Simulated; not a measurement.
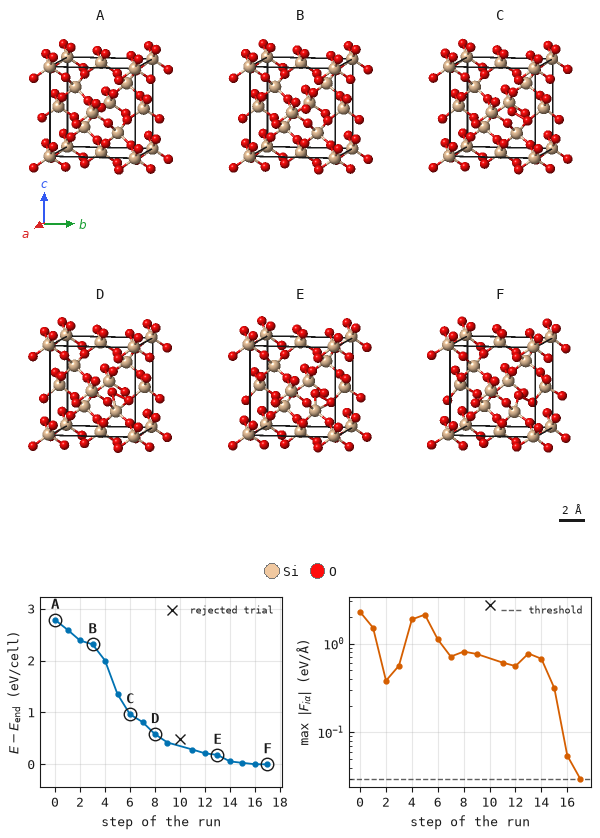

Frames of a relaxation of a defect cell of composition Si₈O₁₇, marked on the history of the run. A ball-and-stick model of the cell of the calculation (origin shifted), seen slightly off an axis.

The calculation used DFT PBE, scalar-relativistic, plane waves, PAW.

Input
```yaml
crystal:
  lattice:
    - [5.0262964608, -5.0262964608, 0.0]
    - [-5.0262964608, -5.0262964608, 0.0]
    - [0.0, 0.0, -7.3717295607]
  atoms:
    - { symbol: Si, position: [0.5, 0.5, 0.0] }
    - { symbol: Si, position: [0.0, 0.5, 0.5] }
    - { symbol: Si, position: [0.0, 1.0, 1.0] }
    - { symbol: Si, position: [0.5, 1.0, 0.5] }
    - { symbol: Si, position: [0.75, 0.25, 0.25] }
    - { symbol: Si, position: [0.25, 0.25, 0.75] }
    - { symbol: Si, position: [0.25, 0.75, 0.25] }
    - { symbol: Si, position: [0.75, 0.75, 0.75] }
    - { symbol: O, position: [0.9212397464, 0.3287602536, 0.375] }
    - { symbol: O, position: [0.4212397464, 0.3287602536, 0.875] }
    - { symbol: O, position: [0.4170529825, 0.8378184471, 0.3696000322] }
    - { symbol: O, position: [0.9163843549, 0.8280724504, 0.8678227436] }
    - { symbol: O, position: [0.8287602536, 0.0787602536, 0.125] }
    - { symbol: O, position: [0.3370093646, 0.0749269492, 0.631005456] }
    - { symbol: O, position: [0.3312076172, 0.5748796389, 0.1296652264] }
    - { symbol: O, position: [0.8287602536, 0.5787602536, 0.625] }
    - { symbol: O, position: [0.6712397464, 0.4212397464, 0.125] }
    - { symbol: O, position: [0.1701075346, 0.4199446495, 0.6291668628] }
    - { symbol: O, position: [0.1826726305, 0.927897284, 0.1277282661] }
    - { symbol: O, position: [0.6712397464, 0.9212397464, 0.625] }
    - { symbol: O, position: [0.5787602536, 0.1712397464, 0.375] }
    - { symbol: O, position: [0.0787602536, 0.1712397464, 0.875] }
    - { symbol: O, position: [0.071837122, 0.6692637166, 0.3648946604] }
    - { symbol: O, position: [0.5762184679, 0.6666948033, 0.8590279196] }
    - { symbol: O, position: [0.2507149991, 0.7532488707, 0.7499770753] }
  host:
    lattice:
      - [-2.5131482304, 2.5131482304, 3.6858647803]
      - [2.5131482304, -2.5131482304, 3.6858647803]
      - [2.5131482304, 2.5131482304, -3.6858647803]
    atoms:
      - { symbol: Si, position: [0.0, 0.0, 0.0] }
      - { symbol: Si, position: [0.75, 0.25, 0.5] }
      - { symbol: O, position: [0.375, 0.2174794929, 0.3424794929] }
      - { symbol: O, position: [0.9674794929, 0.625, 0.8424794929] }
      - { symbol: O, position: [0.7825205071, 0.125, 0.1575205071] }
      - { symbol: O, position: [0.875, 0.0325205071, 0.6575205071] }
basis:
  ecutwfc: 420
  xc_grid: 2
kpoints:
  mp_grid: { grid: [2, 2, 2], shift: [0.5, 0.5, 0.5] }
hamiltonian:
  xc: pbe
scf:
  occupations: { method: gaussian, width: 0.02 }
output:
  forces: true
  stress: false
  eigenvalues: true
  charged_corrections:
    defect_position: [0.25, 0.75, 0.75]
    epsilon: [[3.8795, 0.0, 0.0], [0.0, 3.8795, 0.0], [0.0, 0.0, 4.0911]]
  write_density: true
  write_potential: true
  elf: true
  volumetric_format: npy
relax:
  adjacent_minimum: "off"
  f_tol: 0.03
  max_steps: 40
```

Run as
```bash
dft run input.yaml --threads 8 --pin off --max-ram 16384MiB --backend cpu --events-out ev --progress --plain --runs-dir out
```

**What happens along the run?**

The atom that moves furthest is O25 (1.90 Å roughly along [1 2 −1]). By element the largest moves are O 1.90 Å, Si 0.30 Å. The cell doesn't change. Some distances before and after: Si4–O25 3.100 → 1.673 Å, Si6–O25 3.531 → 2.350 Å, O14–O25 2.525 → 1.497 Å, Si4–O14 1.600 → 2.396 Å. New near contacts form: O14–O25 (2.52 → 1.50 Å), Si4–O25 (3.10 → 1.67 Å). Near contacts open: Si4–O14 (1.60 → 2.40 Å). Bond angles that change, for instance: O14–Si6–O18 114.0° → 98.1°, O10–Si6–O14 106.3° → 118.3°, Si2–O18–Si6 147.6° → 137.8°. After 16 accepted moves (17 points after the start) the energy has fallen by 2.786 eV per cell of the calculation. The largest force component goes from 2.3 to 0.03 eV/Å. The line search rejected the trial step at point 10 of the run, counted from 0. Cost: 83 s on 8 threads of Arm Neoverse V1 (shared host), peak memory 0.95 GiB. From step 0 to 3: O25 moves most (0.40 Å), energy −0.472 eV per cell of the calculation. From step 3 to 6: O25 moves most (0.59 Å), energy −1.350 eV per cell of the calculation. From step 6 to 8: O25 moves most (0.39 Å), energy −0.382 eV per cell of the calculation. From step 8 to 13: O atoms move most (0.39 Å), energy −0.400 eV per cell of the calculation. From step 13 to 17: O25 moves most (0.33 Å), energy −0.182 eV per cell of the calculation.

Limits of the set-up: the periodic images lie only 7.1 Å apart, so the values are limited by the cell's size.
